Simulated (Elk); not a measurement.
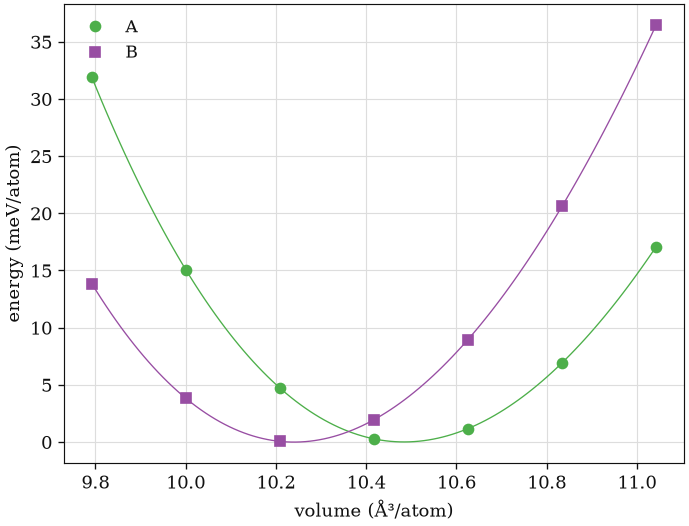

The plot gives the computed energy against volume, with one curve for each functional, for AlN (space group F-43m). The labels are replaced by letters. In alphabetical order the cases are: LDA; PBEsol.

Computed with Elk 11.2.3 (patched build): all-electron LAPW DFT, no spin polarisation; energies at scaled volumes of the given cell, shape and fractions fixed, counted from the fit's minimum, third-order Birch-Murnaghan fit. All runs: no spin polarisation.

- k mesh: 10×10×10
- occupations: Fermi–Dirac
- smearing width: 0.05 eV
- potentials: APW+lo converged

Which letter stands for which functional?

A: PBEsol; B: LDA.

Time and hardware: of two timed runs behind this, the shorter needed 8.9 min of wall time and the longer 29 min, on 2 to 4 threads of Arm Neoverse V2 or Intel Xeon Platinum 8488C (Sapphire Rapids). Shared hosts.
